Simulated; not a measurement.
Al₉Ga₈N₁₅: several calculations on one system

## 1. Relaxation

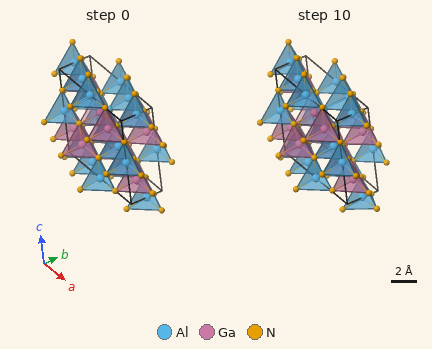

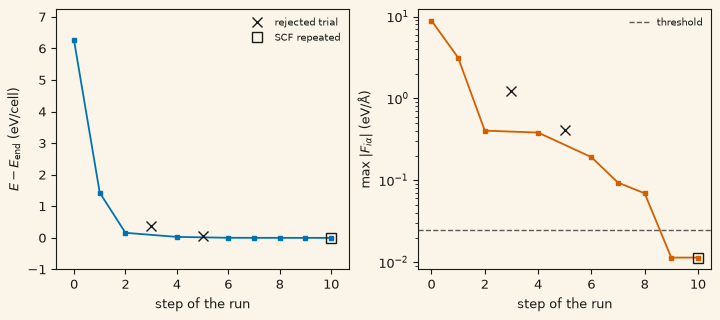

First and last geometry of a relaxation of a defect cell of composition Al$_{9}$Ga$_{8}$N$_{15}$, with the history of the run. Style: polyhedral. Shown: the cell of the calculation (origin shifted), slightly off an axis.

Case: Al on a N site (g), charge +0, atoms relaxed at the host's cell.

Computed with an electronic-structure code, DFT PBE, scalar-relativistic, plane waves, PAW.

Input
```yaml
crystal:
  lattice:
    - [-6.3365469572, 0.0, -4.4631407452]
    - [6.3365469572, 0.0, -4.4631407452]
    - [0.0, -6.3365469572, 4.4631407452]
  atoms:
    - { symbol: Al, position: [1.0, 0.75, 0.25] }
    - { symbol: Al, position: [0.25, 0.0, 0.75] }
    - { symbol: Al, position: [0.25, 0.5, 0.25] }
    - { symbol: Al, position: [0.75, 0.0, 0.25] }
    - { symbol: Al, position: [1.0, 0.25, 0.75] }
    - { symbol: Al, position: [0.5, 0.75, 0.75] }
    - { symbol: Al, position: [0.5, 0.25, 0.25] }
    - { symbol: Al, position: [0.75, 0.5, 0.75] }
    - { symbol: Ga, position: [0.75, 0.75, 0.5] }
    - { symbol: Ga, position: [0.0, 0.0, 0.0] }
    - { symbol: Ga, position: [0.0, 0.5, 0.5] }
    - { symbol: Ga, position: [0.5, 0.0, 0.5] }
    - { symbol: Ga, position: [0.75, 0.25, 0.0] }
    - { symbol: Ga, position: [0.25, 0.75, 0.0] }
    - { symbol: Ga, position: [0.25, 0.25, 0.5] }
    - { symbol: Ga, position: [0.5, 0.5, 0.0] }
    - { symbol: Al, position: [0.0058625417, 0.7558625417, 0.5] }
    - { symbol: "N", position: [0.2558625417, 0.0058625417, 0.0] }
    - { symbol: "N", position: [0.2558625417, 0.5058625417, 0.5] }
    - { symbol: "N", position: [0.7558625417, 0.0058625417, 0.5] }
    - { symbol: "N", position: [0.0058625417, 0.2558625417, 0.0] }
    - { symbol: "N", position: [0.5058625417, 0.7558625417, 0.0] }
    - { symbol: "N", position: [0.5058625417, 0.2558625417, 0.5] }
    - { symbol: "N", position: [0.7558625417, 0.5058625417, 0.0] }
    - { symbol: "N", position: [0.9941374583, 0.9941374583, 0.25] }
    - { symbol: "N", position: [0.2441374583, 0.2441374583, 0.75] }
    - { symbol: "N", position: [0.2441374583, 0.7441374583, 0.25] }
    - { symbol: "N", position: [0.7441374583, 0.2441374583, 0.25] }
    - { symbol: "N", position: [0.9941374583, 0.4941374583, 0.75] }
    - { symbol: "N", position: [0.4941374583, 0.9941374583, 0.75] }
    - { symbol: "N", position: [0.4941374583, 0.4941374583, 0.25] }
    - { symbol: "N", position: [0.7441374583, 0.7441374583, 0.75] }
  host:
    lattice:
      - [3.1682734786, 0.0, 0.0]
      - [0.0, 3.1682734786, 0.0]
      - [0.0, 0.0, 4.4631407452]
    atoms:
      - { symbol: Al, position: [0.5, 0.5, 0.5] }
      - { symbol: Ga, position: [0.0, 0.0, 0.0] }
      - { symbol: "N", position: [0.5, 0.0, 0.7382749166] }
      - { symbol: "N", position: [0.0, 0.5, 0.2617250834] }
basis:
  ecutwfc: 420
  xc_grid: 2
kpoints:
  mp_grid: { grid: [2, 2, 2], shift: [0.5, 0.5, 0.5] }
hamiltonian:
  xc: pbe
scf:
  occupations: { method: gaussian, width: 0.01 }
output:
  forces: true
  stress: false
  eigenvalues: true
  charged_corrections:
    defect_position: [0.00586254, 0.75586254, 0.5]
    epsilon: [[9.6244, 0.0, 0.0], [0.0, 9.6244, 0.0], [0.0, 0.0, 9.6691]]
  write_density: true
  write_potential: true
  elf: true
  volumetric_format: npy
relax:
  adjacent_minimum: "off"
  f_tol: 0.025
  max_steps: 45
```

Launched with:
```bash
dft run input.yaml --threads 4 --pin off --max-ram 6144MiB --backend cpu --events-out ev --progress --plain --runs-dir out
```

**Read the history and describe the run.**

It converged. The energy falls by 6.257 eV per cell of the calculation in 7 accepted moves (10 points after the start). The largest force component goes from 8.9 to 0.011 eV/Å. The line search rejected the trial steps at points 3, 5 of the run, counted from 0. 1 step only repeated the SCF at the same geometry. The largest moves, 0.40 Å, are those of Al1 and Al2. Al1 goes along [1 1 −2]. Largest moves by element: Al 0.40 Å, Ga 0.33 Å, N 0.14 Å. The lattice vectors keep their values. Among the contacts that change: Al1–Al17 1.908 → 2.365 Å, Ga11–Al17 1.968 → 2.225 Å, Al1–N25 1.908 → 1.847 Å, Ga10–N21 1.968 → 1.916 Å. Bond angles that change, for instance: Al17–Al1–N24 112.3° → 93.6°, N25–Al1–N27 112.3° → 125.5°, Al1–Al17–Al2 112.3° → 100.0°.

Limits of the set-up: the periodic images lie only 7.8 Å apart, so the values are limited by the cell's size.

## 2. Relaxation

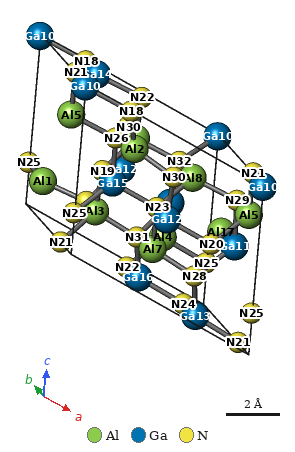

Starting structure of a defect cell of composition Al$_{9}$Ga$_{8}$N$_{15}$ (cell charge −1). The picture is a ball-and-stick view of the cell of the calculation, seen slightly off an axis.

Case: Al on a N site (g), charge -1, atoms relaxed at the host's cell.

The calculation used DFT PBE, scalar-relativistic, plane waves, PAW.

Input file:
```yaml
crystal:
  lattice:
    - [-6.3365469572, 0.0, -4.4631407452]
    - [6.3365469572, 0.0, -4.4631407452]
    - [0.0, -6.3365469572, 4.4631407452]
  atoms:
    - { symbol: Al, position: [1.0190481509, 0.7690481509, 0.2140675559], spin: 0.2 }
    - { symbol: Al, position: [0.304980595, 0.054980595, 0.7859324441], spin: 0.2 }
    - { symbol: Al, position: [0.2404593987, 0.4968102799, 0.2481221043] }
    - { symbol: Al, position: [0.7468102799, -0.0095406013, 0.2481221043] }
    - { symbol: Al, position: [0.9986881756, 0.2423372944, 0.7518778957] }
    - { symbol: Al, position: [0.4923372944, 0.7486881756, 0.7518778957] }
    - { symbol: Al, position: [0.501673918, 0.251673918, 0.2535825547] }
    - { symbol: Al, position: [0.7480913634, 0.4980913634, 0.7464174453] }
    - { symbol: Ga, position: [0.7053204658, 0.743571869, 0.5], spin: 0.2 }
    - { symbol: Ga, position: [-0.0040047324, 0.00133081, -0.0120249213] }
    - { symbol: Ga, position: [-0.006428131, 0.4553204658, 0.5], spin: 0.2 }
    - { symbol: Ga, position: [0.4978895408, 0.0036737765, 0.5] }
    - { symbol: Ga, position: [0.7633557313, 0.2580201889, 0.0120249213] }
    - { symbol: Ga, position: [0.25133081, 0.7459952676, -0.0120249213] }
    - { symbol: Ga, position: [0.2536737765, 0.2478895408, 0.5] }
    - { symbol: Ga, position: [0.5080201889, 0.5133557313, 0.0120249213] }
    - { symbol: Al, position: [-0.0082384257, 0.7417615743, 0.5], spin: 0.2 }
    - { symbol: "N", position: [0.2540836593, 0.0040836593, -0.0068959697] }
    - { symbol: "N", position: [0.2610854081, 0.4980280655, 0.5] }
    - { symbol: "N", position: [0.7480280655, 0.0110854081, 0.5] }
    - { symbol: "N", position: [0.0054855465, 0.2554855465, 0.0] }
    - { symbol: "N", position: [0.5054855465, 0.7554855465, 0.0] }
    - { symbol: "N", position: [0.5059305662, 0.2559305662, 0.5] }
    - { symbol: "N", position: [0.7609796289, 0.5109796289, 0.0068959697] }
    - { symbol: "N", position: [0.9958663705, 1.0050673969, 0.2414235613] }
    - { symbol: "N", position: [0.2544428092, 0.2636438356, 0.7585764387] }
    - { symbol: "N", position: [0.2550673969, 0.7458663705, 0.2414235613] }
    - { symbol: "N", position: [0.7300446332, 0.221576042, 0.2381742918] }
    - { symbol: "N", position: [0.9918703414, 0.4834017502, 0.7618257082] }
    - { symbol: "N", position: [0.5136438356, 1.0044428092, 0.7585764387] }
    - { symbol: "N", position: [0.471576042, 0.4800446332, 0.2381742918] }
    - { symbol: "N", position: [0.7334017502, 0.7418703414, 0.7618257082] }
  host:
    lattice:
      - [3.1682734786, 0.0, 0.0]
      - [0.0, 3.1682734786, 0.0]
      - [0.0, 0.0, 4.4631407452]
    atoms:
      - { symbol: Al, position: [0.5, 0.5, 0.5] }
      - { symbol: Ga, position: [0.0, 0.0, 0.0] }
      - { symbol: "N", position: [0.5, 0.0, 0.7382749166] }
      - { symbol: "N", position: [0.0, 0.5, 0.2617250834] }
total_charge: -1
basis:
  ecutwfc: 420
  xc_grid: 2
kpoints:
  mp_grid: { grid: [2, 2, 2], shift: [0.5, 0.5, 0.5] }
hamiltonian:
  xc: pbe
scf:
  occupations: { method: gaussian, width: 0.01 }
output:
  forces: true
  stress: false
  eigenvalues: true
  populations: true
  charged_corrections:
    defect_position: [0.00586254, 0.75586254, 0.5]
    epsilon: [[9.6244, 0.0, 0.0], [0.0, 9.6244, 0.0], [0.0, 0.0, 9.6691]]
  write_density: true
  write_potential: true
  elf: true
  volumetric_format: npy
magnetization:
  spin_polarized: true
relax:
  adjacent_minimum: "off"
  f_tol: 0.025
  max_steps: 45
```

Run as
```bash
dft run input.yaml --threads 4 --pin off --max-ram 6144MiB --backend cpu --events-out ev --progress --plain --runs-dir out
```

**Where does the relaxation end?**

The largest moves, 0.11 Å, are those of N18 and N24. N24 goes along [−1 −1 −2]. By element the largest moves are N 0.11 Å, Al 0.08 Å, Ga 0.05 Å. The lattice vectors keep their values. Some distances before and after: Al1–Al17 2.365 → 2.297 Å, Al7–N18 1.955 → 1.900 Å, Al1–N25 1.847 → 1.878 Å, Al7–N23 1.888 → 1.876 Å. Among the angles between lasting bonds that change: Al17–Al1–N24 93.6° → 100.1°, Al1–Al17–Al2 100.0° → 106.0°, N25–Al1–N27 125.5° → 121.5°. After 5 accepted moves (6 points after the start) the energy has fallen by 0.262 eV per cell of the calculation. The largest force component goes from 1.2 to 0.0048 eV/Å. 1 step only repeated the SCF at the same geometry.

After the run, drawn alike:

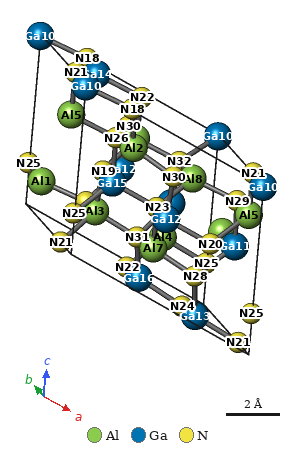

Limits of the set-up: the periodic images lie only 7.8 Å apart, so the values are limited by the cell's size; the cell is charged, on a uniform background, and energies carry no finite-size correction.

## 3. Defect

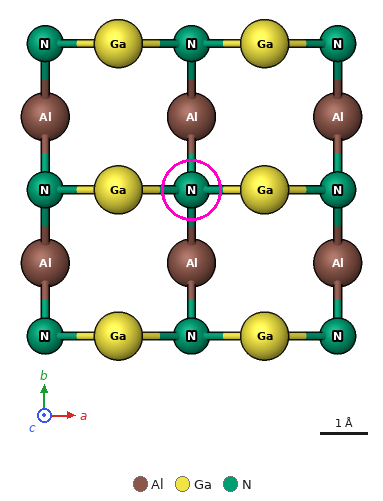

Perfect AlGaN2. The picture is a ball-and-stick view of the atoms within 4.6 Å of one point, in a slice 3.4 Å thick across the line of sight, seen along the c axis.

These are results of DFT PBE, scalar-relativistic, plane waves, PAW, not measurements. Settings: plane-wave cutoff 420 eV; k-point mesh 2 × 2 × 2; occupations gaussian; smearing width 0.01 eV; mesh shifted by (0.5, 0.5, 0.5); no spin polarisation. The cell is small and the k-mesh coarse, so the numbers are rough. The axes drawn are those of the host's conventional cell.

A nitrogen atom is replaced by aluminium at the ringed place, in charge state 0. The supercell has 32 sites, and the atoms are relaxed at the host's cell.

How do the neighbours respond?

Answer. In the host the N atom has 2 Al at 1.91 Å, 2 Ga at 1.97 Å; the Al atom ends with 2 Ga at 2.22 Å, 2 Al at 2.36 Å. Of the host's atoms, an aluminium atom moves furthest from its site, by 0.40 Å. The Al atom itself moves 0.12 Å from where it was put. Relaxing the atoms from the host's sites lowers the energy by 6.26 eV. At a tolerance of 0.02 Å the relaxed supercell has space group Fmm2.

The relaxed defect, seen from the same direction:

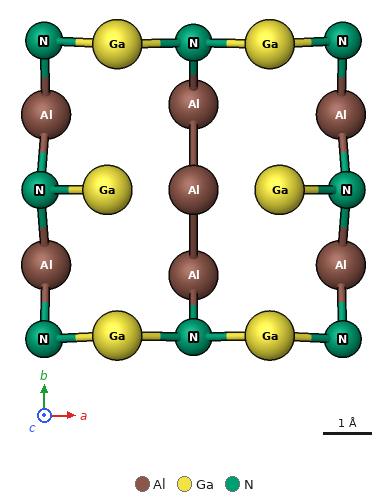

Wall-clock times with 32 atoms in the input, where recorded: PBE single point, 12 s on 4 threads of Arm Neoverse N1; PBE relaxation (2 runs), 91 s to 2 min each on 4 threads of Arm Neoverse V1. Each time covers all that its run computed. The machines were shared, and the program was a development build.
